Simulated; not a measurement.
Geometry relaxation of Mg2Si (part 2 of 2)

The same run, continued: Mg2Si (slab, 24 atoms in the cell); DFT PBE+D3(BJ), scalar-relativistic, plane waves, PAW, no spin polarisation; cutoff 420 eV, 2×2×1 k-mesh, Gaussian smearing of 0.05 eV. The structure derives from an entry of the Crystallography Open Database. The input holds or restrains some coordinates. It belongs to a series of runs on one base structure; here: clean slab, lower planes held.

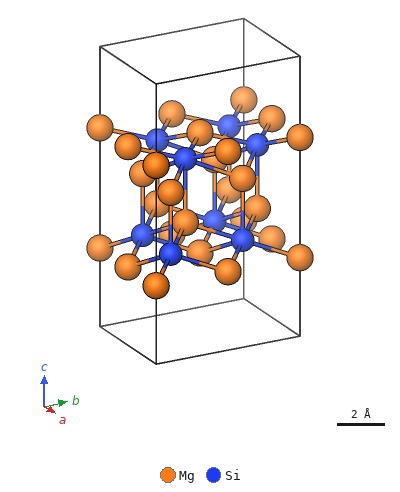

Fig. 1: The geometry at step 3 of the log (ball-and-stick view of the cell of the calculation, with the vacuum cut short, seen slightly off an axis).

## Output, continued
```
  k-point 0: bands = ["-76.2945", "-76.2945", "-76.2945", "-76.2945", "-76.1060", "-76.1060", "-76.1060", "-76.1060", "-75.7254", "-75.7254", "-75.7254", "-75.7254", "-75.6623", "-75.6623", "-75.6623", "-75.6623", "-43.1118", "-43.1117", "-43.1117", "-43.1117", "-43.0164", "-43.0164", "-43.0164", "-43.0162", "-43.0162", "-43.0162", "-43.0161", "-43.0161", "-42.9266", "-42.9266", "-42.9266", "-42.9266", "-42.8273", "-42.8273", "-42.8273", "-42.8270", "-42.8270", "-42.8270", "-42.8268", "-42.8268", "-42.4808", "-42.4808", "-42.4808", "-42.4803", "-42.4803", "-42.4803", "-42.4801", "-42.4801", "-42.4788", "-42.4788", "-42.4788", "-42.4787", "-42.4163", "-42.4163", "-42.4163", "-42.4162", "-42.4162", "-42.4161", "-42.4161", "-42.4161", "-42.4153", "-42.4150", "-42.4150", "-42.4150", "-8.6968", "-7.9034", "-7.2928", "-7.2928", "-7.2928", "-6.9710", "-6.9710", "-6.9710", "-4.3456", "-4.3456", "-4.3456", "-4.0222", "-4.0222", "-4.0222", "-3.5127", "-1.7167", "-1.7167", "-1.7167", "-1.5167", "-1.5167", "-1.5167", "-1.5071", "-1.1935", "-1.1935", "-1.1935", "-0.8584", "-0.8584", "-0.8584", "-0.3006", "-0.3006", "0.0653", "0.0653", "0.7615", "0.7615", "0.7615", "1.0322", "1.1176", "1.1176", "1.1176", "1.4029", "1.4029", "1.4029", "2.0035", "2.0280", "2.0280", "2.0280", "2.2593", "2.5537", "2.8980", "2.8980", "3.0803", "3.0803", "3.1232", "3.2504", "3.2504", "3.2504"]
  k-point 1: bands = ["-76.2945", "-76.2945", "-76.2945", "-76.2945", "-76.1060", "-76.1060", "-76.1060", "-76.1060", "-75.7254", "-75.7254", "-75.7254", "-75.7254", "-75.6623", "-75.6623", "-75.6623", "-75.6623", "-43.1118", "-43.1118", "-43.1117", "-43.1117", "-43.0164", "-43.0164", "-43.0163", "-43.0163", "-43.0162", "-43.0162", "-43.0161", "-43.0161", "-42.9266", "-42.9266", "-42.9266", "-42.9266", "-42.8272", "-42.8272", "-42.8271", "-42.8271", "-42.8271", "-42.8271", "-42.8269", "-42.8269", "-42.4807", "-42.4807", "-42.4805", "-42.4805", "-42.4804", "-42.4804", "-42.4802", "-42.4802", "-42.4788", "-42.4788", "-42.4787", "-42.4787", "-42.4162", "-42.4162", "-42.4162", "-42.4162", "-42.4162", "-42.4162", "-42.4162", "-42.4162", "-42.4151", "-42.4151", "-42.4150", "-42.4150", "-8.1981", "-8.1981", "-7.4738", "-7.4738", "-7.3847", "-7.3847", "-6.9376", "-6.9376", "-3.7066", "-3.7066", "-3.6049", "-3.6049", "-3.0326", "-3.0326", "-2.8191", "-2.8191", "-2.7833", "-2.7833", "-2.3536", "-2.3536", "-2.2046", "-2.2046", "-1.7901", "-1.7901", "-1.0682", "-1.0682", "-0.8900", "-0.8900", "-0.6398", "-0.6398", "-0.4552", "-0.4552", "1.1949", "1.1949", "1.2322", "1.2322", "1.5579", "1.5579", "1.6029", "1.6029", "1.9328", "1.9328", "2.4403", "2.4403", "3.0877", "3.0877", "3.2551", "3.2551", "3.2913", "3.2913", "3.4328", "3.4328", "3.6542", "3.6542", "3.7250", "3.7250"]
--- Relaxed structure (4 steps of the walk, 4 accepted, 0 SCFs on fresh bases) ---
  F+E_penalty+E_count = -35870.17247335 eV   max|allowed force component| = 1.751e-2 eV/Å
  atoms:
    - { symbol: Mg, position: [0.5, 0.5, 0.3732535139] }
    - { symbol: Mg, position: [0.5, 0.0, 0.3732535139] }
    - { symbol: Mg, position: [-5.551115123125783e-17, 0.5, 0.3732535139] }
    - { symbol: Mg, position: [0.0, 0.0, 0.3732535139] }
    - { symbol: Si, position: [0.33333333333333337, 0.16666666666666669, 0.4155023426] }
    - { symbol: Si, position: [0.33333333333333337, 0.6666666666666667, 0.4155023426] }
    - { symbol: Si, position: [0.8333333333333335, 0.16666666666666669, 0.4155023426] }
    - { symbol: Si, position: [0.8333333333333335, 0.6666666666666667, 0.4155023426] }
    - { symbol: Mg, position: [0.6666666666666667, 0.3333333333333334, 0.4577511713] }
    - { symbol: Mg, position: [0.6666666666666666, 0.8333333333333334, 0.4577511713] }
    - { symbol: Mg, position: [0.16666666666666666, 0.3333333333333334, 0.4577511713] }
    - { symbol: Mg, position: [0.16666666666666663, 0.8333333333333334, 0.4577511713] }
    - { symbol: Mg, position: [0.8333333333333335, 0.6666666666666667, 0.5415162950647141] }
    - { symbol: Mg, position: [0.8333333333333335, 0.16666666666666669, 0.5415162950647141] }
    - { symbol: Mg, position: [0.33333333333333337, 0.6666666666666667, 0.5415162950647141] }
    - { symbol: Mg, position: [0.33333333333333337, 0.16666666666666669, 0.5415162950647141] }
    - { symbol: Si, position: [0.6666666666666667, 0.3333333333333334, 0.5876191907508422] }
    - { symbol: Si, position: [0.6666666666666666, 0.8333333333333334, 0.5876191907508421] }
    - { symbol: Si, position: [0.16666666666666666, 0.3333333333333334, 0.5876191907508421] }
    - { symbol: Si, position: [0.16666666666666663, 0.8333333333333334, 0.5876191907508421] }
    - { symbol: Mg, position: [-5.551115123125783e-17, 0.5, 0.6190123213529016] }
    - { symbol: Mg, position: [3.5819924227206507e-35, 5.34727108528693e-34, 0.6190123213529016] }
    - { symbol: Mg, position: [0.5, 0.5, 0.6190123213529016] }
    - { symbol: Mg, position: [0.5, 0.0, 0.6190123213529016] }
```

## Trajectory as extended XYZ (Å, eV, eV/Å), 4 frames, from step=1 to step=4
```
24
Lattice="8.8723 0.0000 0.0000 -4.4362 7.6836 0.0000 0.0000 0.0000 21.4332" Properties=species:S:1:pos:R:3:forces:R:3 step=1 energy=-35869.94200
Mg    2.2181    3.8418    8.0000    0.0000   0.0000   0.5214
Mg    4.4362    0.0000    8.0000    0.0000   0.0000   0.5214
Mg   -2.2181    3.8418    8.0000    0.0000   0.0000   0.5214
Mg    0.0000    0.0000    8.0000    0.0000   0.0000   0.5214
Si    2.2181    1.2806    8.9055    0.0000   0.0000  -0.5321
Si    0.0000    5.1224    8.9055    0.0000   0.0000  -0.5321
Si    6.6542    1.2806    8.9055    0.0000   0.0000  -0.5321
Si    4.4362    5.1224    8.9055    0.0000   0.0000  -0.5321
Mg    4.4362    2.5612    9.8111    0.0000   0.0000  -0.0718
Mg    2.2181    6.4030    9.8111    0.0000   0.0000  -0.0718
Mg    0.0000    2.5612    9.8111    0.0000   0.0000  -0.0718
Mg   -2.2181    6.4030    9.8111    0.0000   0.0000  -0.0718
Mg    4.4362    5.1224   11.6221    0.0000   0.0000   0.0716
Mg    6.6542    1.2806   11.6221    0.0000   0.0000   0.0716
Mg    0.0000    5.1224   11.6221    0.0000   0.0000   0.0716
Mg    2.2181    1.2806   11.6221    0.0000   0.0000   0.0716
Si    4.4362    2.5612   12.5276    0.0000   0.0000   0.5325
Si    2.2181    6.4030   12.5276    0.0000   0.0000   0.5325
Si    0.0000    2.5612   12.5276    0.0000   0.0000   0.5325
Si   -2.2181    6.4030   12.5276    0.0000   0.0000   0.5325
Mg   -2.2181    3.8418   13.4332    0.0000   0.0000  -0.5214
Mg    0.0000    0.0000   13.4332    0.0000   0.0000  -0.5214
Mg    2.2181    3.8418   13.4332    0.0000   0.0000  -0.5214
Mg    4.4362    0.0000   13.4332    0.0000   0.0000  -0.5214
24
Lattice="8.8723 0.0000 0.0000 -4.4362 7.6836 0.0000 0.0000 0.0000 21.4332" Properties=species:S:1:pos:R:3:forces:R:3 step=2 energy=-35870.14689
Mg    2.2181    3.8418    8.0000    0.0000   0.0000   0.5138
Mg    4.4362    0.0000    8.0000    0.0000   0.0000   0.5138
Mg   -2.2181    3.8418    8.0000    0.0000   0.0000   0.5138
Mg    0.0000    0.0000    8.0000    0.0000   0.0000   0.5138
Si    2.2181    1.2806    8.9055    0.0000   0.0000  -0.4643
Si    0.0000    5.1224    8.9055    0.0000   0.0000  -0.4643
Si    6.6542    1.2806    8.9055    0.0000   0.0000  -0.4643
Si    4.4362    5.1224    8.9055    0.0000   0.0000  -0.4643
Mg    4.4362    2.5612    9.8111    0.0000   0.0000   0.0312
Mg    2.2181    6.4030    9.8111    0.0000   0.0000   0.0312
Mg    0.0000    2.5612    9.8111    0.0000   0.0000   0.0312
Mg   -2.2181    6.4030    9.8111    0.0000   0.0000   0.0312
Mg    4.4362    5.1224   11.6415    0.0000   0.0000  -0.2466
Mg    6.6542    1.2806   11.6415    0.0000   0.0000  -0.2466
Mg    0.0000    5.1224   11.6415    0.0000   0.0000  -0.2466
Mg    2.2181    1.2806   11.6415    0.0000   0.0000  -0.2466
Si    4.4362    2.5612   12.5861    0.0000   0.0000   0.0390
Si    2.2181    6.4030   12.5861    0.0000   0.0000   0.0390
Si    0.0000    2.5612   12.5861    0.0000   0.0000   0.0390
Si   -2.2181    6.4030   12.5861    0.0000   0.0000   0.0390
Mg   -2.2181    3.8418   13.2382    0.0000   0.0000   0.1267
Mg    0.0000    0.0000   13.2382    0.0000   0.0000   0.1267
Mg    2.2181    3.8418   13.2382    0.0000   0.0000   0.1267
Mg    4.4362    0.0000   13.2382    0.0000   0.0000   0.1267
24
Lattice="8.8723 0.0000 0.0000 -4.4362 7.6836 0.0000 0.0000 0.0000 21.4332" Properties=species:S:1:pos:R:3:forces:R:3 step=3 energy=-35870.17247
Mg    2.2181    3.8418    8.0000    0.0000   0.0000   0.5087
Mg    4.4362    0.0000    8.0000    0.0000   0.0000   0.5087
Mg   -2.2181    3.8418    8.0000    0.0000   0.0000   0.5087
Mg    0.0000    0.0000    8.0000    0.0000   0.0000   0.5087
Si    2.2181    1.2806    8.9055    0.0000   0.0000  -0.5521
Si    0.0000    5.1224    8.9055    0.0000   0.0000  -0.5521
Si    6.6542    1.2806    8.9055    0.0000   0.0000  -0.5521
Si    4.4362    5.1224    8.9055    0.0000   0.0000  -0.5521
Mg    4.4362    2.5612    9.8111    0.0000   0.0000   0.0516
Mg    2.2181    6.4030    9.8111    0.0000   0.0000   0.0516
Mg    0.0000    2.5612    9.8111    0.0000   0.0000   0.0516
Mg   -2.2181    6.4030    9.8111    0.0000   0.0000   0.0516
Mg    4.4362    5.1224   11.6064    0.0000   0.0000   0.0017
Mg    6.6542    1.2806   11.6064    0.0000   0.0000   0.0017
Mg    0.0000    5.1224   11.6064    0.0000   0.0000   0.0017
Mg    2.2181    1.2806   11.6064    0.0000   0.0000   0.0017
Si    4.4362    2.5612   12.5945    0.0000   0.0000  -0.0173
Si    2.2181    6.4030   12.5945    0.0000   0.0000  -0.0173
Si    0.0000    2.5612   12.5945    0.0000   0.0000  -0.0173
Si   -2.2181    6.4030   12.5945    0.0000   0.0000  -0.0173
Mg   -2.2181    3.8418   13.2674    0.0000   0.0000   0.0074
Mg    0.0000    0.0000   13.2674    0.0000   0.0000   0.0074
Mg    2.2181    3.8418   13.2674    0.0000   0.0000   0.0074
Mg    4.4362    0.0000   13.2674    0.0000   0.0000   0.0074
24
Lattice="8.8723 0.0000 0.0000 -4.4362 7.6836 0.0000 0.0000 0.0000 21.4332" Properties=species:S:1:pos:R:3:forces:R:3 step=4 energy=-35870.17247
Mg    2.2181    3.8418    8.0000    0.0000   0.0000   0.5087
Mg    4.4362    0.0000    8.0000    0.0000   0.0000   0.5087
Mg   -2.2181    3.8418    8.0000    0.0000   0.0000   0.5087
Mg    0.0000    0.0000    8.0000    0.0000   0.0000   0.5087
Si    2.2181    1.2806    8.9055    0.0000   0.0000  -0.5518
Si    0.0000    5.1224    8.9055    0.0000   0.0000  -0.5518
Si    6.6542    1.2806    8.9055    0.0000   0.0000  -0.5518
Si    4.4362    5.1224    8.9055    0.0000   0.0000  -0.5518
Mg    4.4362    2.5612    9.8111    0.0000   0.0000   0.0517
Mg    2.2181    6.4030    9.8111    0.0000   0.0000   0.0517
Mg    0.0000    2.5612    9.8111    0.0000   0.0000   0.0517
Mg   -2.2181    6.4030    9.8111    0.0000   0.0000   0.0517
Mg    4.4362    5.1224   11.6064    0.0000   0.0000   0.0016
Mg    6.6542    1.2806   11.6064    0.0000   0.0000   0.0016
Mg    0.0000    5.1224   11.6064    0.0000   0.0000   0.0016
Mg    2.2181    1.2806   11.6064    0.0000   0.0000   0.0016
Si    4.4362    2.5612   12.5945    0.0000   0.0000  -0.0175
Si    2.2181    6.4030   12.5945    0.0000   0.0000  -0.0175
Si    0.0000    2.5612   12.5945    0.0000   0.0000  -0.0175
Si   -2.2181    6.4030   12.5945    0.0000   0.0000  -0.0175
Mg   -2.2181    3.8418   13.2674    0.0000   0.0000   0.0074
Mg    0.0000    0.0000   13.2674    0.0000   0.0000   0.0074
Mg    2.2181    3.8418   13.2674    0.0000   0.0000   0.0074
Mg    4.4362    0.0000   13.2674    0.0000   0.0000   0.0074
```

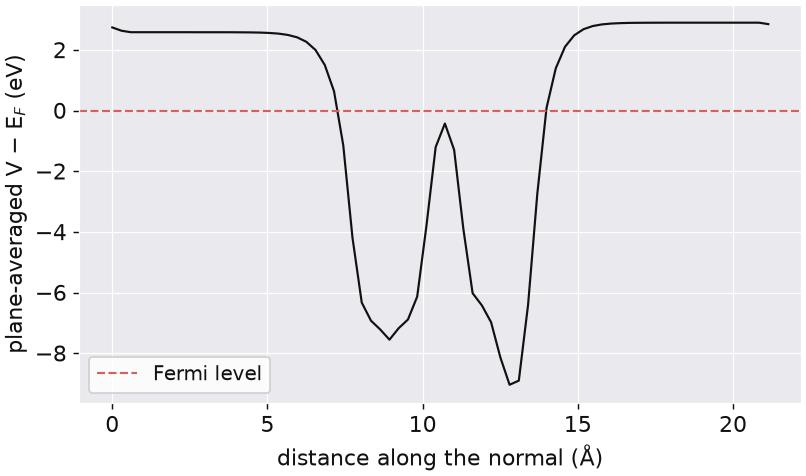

Fig. 2: Plane average of the electrostatic potential energy of an electron across the cell, from the Fermi level. The vacuum level lies 2.90 eV above the Fermi level on the upper side and 2.58 eV on the lower.

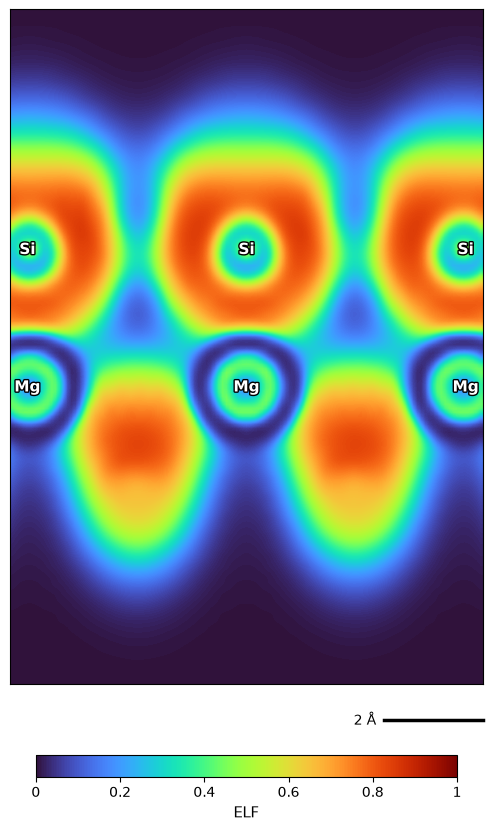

Fig. 3: ELF on the (100) plane of the calculation cell, a cut from vacuum to vacuum. Atoms in the plane: Mg and Si. The plotted fields are those of the smooth pseudo-waves, so they aren't physical inside the PAW spheres.

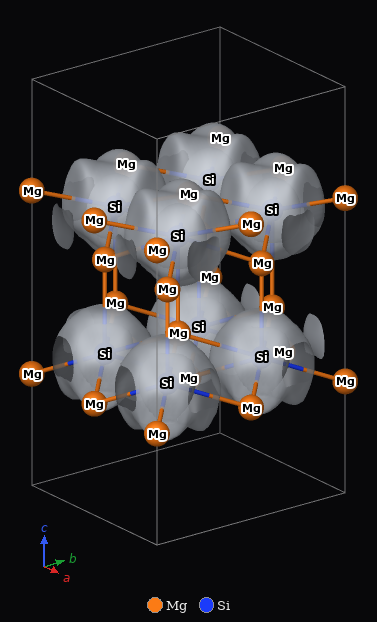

Fig. 4: Isosurface of the electron localisation function at 0.75 (grey), seen slightly off an axis. Only the valence region is drawn (cores and ρ < 0.01 e/Å³ removed). Sticks mark near contacts. Along the contacts the grid gives the following. Mg–Si (2.65 Å): the ELF is about 0.85 at the midpoint. Mg–Si (2.70 Å): the ELF is about 0.75 at the midpoint.

This output came from the following input.

## The input
```yaml
crystal:
  lattice:
    - [8.8723031321, 0.0, 0.0]
    - [-4.4361515661, 7.6836399025, 0.0]
    - [0.0, 0.0, 21.4331538793]
  atoms:
    - { symbol: Mg, position: [0.5, 0.5, 0.3732535139] }
    - { symbol: Mg, position: [0.5, 0.0, 0.3732535139] }
    - { symbol: Mg, position: [0.0, 0.5, 0.3732535139] }
    - { symbol: Mg, position: [0.0, 0.0, 0.3732535139] }
    - { symbol: Si, position: [0.3333333333, 0.1666666667, 0.4155023426] }
    - { symbol: Si, position: [0.3333333333, 0.6666666667, 0.4155023426] }
    - { symbol: Si, position: [0.8333333333, 0.1666666667, 0.4155023426] }
    - { symbol: Si, position: [0.8333333333, 0.6666666667, 0.4155023426] }
    - { symbol: Mg, position: [0.6666666667, 0.3333333333, 0.4577511713] }
    - { symbol: Mg, position: [0.6666666667, 0.8333333333, 0.4577511713] }
    - { symbol: Mg, position: [0.1666666667, 0.3333333333, 0.4577511713] }
    - { symbol: Mg, position: [0.1666666667, 0.8333333333, 0.4577511713] }
    - { symbol: Mg, position: [0.8333333333, 0.6666666667, 0.5422488287] }
    - { symbol: Mg, position: [0.8333333333, 0.1666666667, 0.5422488287] }
    - { symbol: Mg, position: [0.3333333333, 0.6666666667, 0.5422488287] }
    - { symbol: Mg, position: [0.3333333333, 0.1666666667, 0.5422488287] }
    - { symbol: Si, position: [0.6666666667, 0.3333333333, 0.5844976574] }
    - { symbol: Si, position: [0.6666666667, 0.8333333333, 0.5844976574] }
    - { symbol: Si, position: [0.1666666667, 0.3333333333, 0.5844976574] }
    - { symbol: Si, position: [0.1666666667, 0.8333333333, 0.5844976574] }
    - { symbol: Mg, position: [0.0, 0.5, 0.6267464861] }
    - { symbol: Mg, position: [0.0, 0.0, 0.6267464861] }
    - { symbol: Mg, position: [0.5, 0.5, 0.6267464861] }
    - { symbol: Mg, position: [0.5, 0.0, 0.6267464861] }
basis:
  ecutwfc: 420
kpoints:
  mp_grid: { grid: [2, 2, 1] }
hamiltonian:
  xc: pbe
  dispersion: d3bj
scf:
  occupations: { method: gaussian, width: 0.05 }
output:
  forces: true
  eigenvalues: true
  write_density: true
  write_potential: true
  elf: true
  volumetric_format: npy
relax:
  adjacent_minimum: "off"
  f_tol: 0.03
  max_steps: 70
  constraints: [{ sites: [0, 1, 2, 3, 4, 5, 6, 7, 8, 9, 10, 11] }]
efield:
  axis: 3
  dipole_correction: true
  ramp_width: 0.04
```

Command:
```bash
dft run input.yaml --threads 4 --pin off --max-ram 12288MiB --backend cpu --events-out ev --progress --plain --runs-dir out
```

## Results in brief

| quantity | value |
| --- | --- |
| outcome | converged under the restraints of the input |
| electrons treated | 192 |
| free energy | −35870.1725 eV |
| vacuum level above the Fermi level, top face | 2.90 eV |
| vacuum level above the Fermi level, bottom face | 2.58 eV |
| Fermi energy | 0.413 eV |
| gap on the k-point mesh | 0.70 eV |
| final volume | 1461.13 Å³ |
| vacuum level above the Fermi level (upper face) | 2.90 eV |
| largest force (length of the vector) at the end, held atoms and coordinates included | 0.552 eV/Å |
| hardware | 4 threads of AMD EPYC (Zen 5), 16 GiB of memory available, shared host |
| wall time | 9.6 s (CPU time 36 s) |
| peak memory | 1.9 GiB |
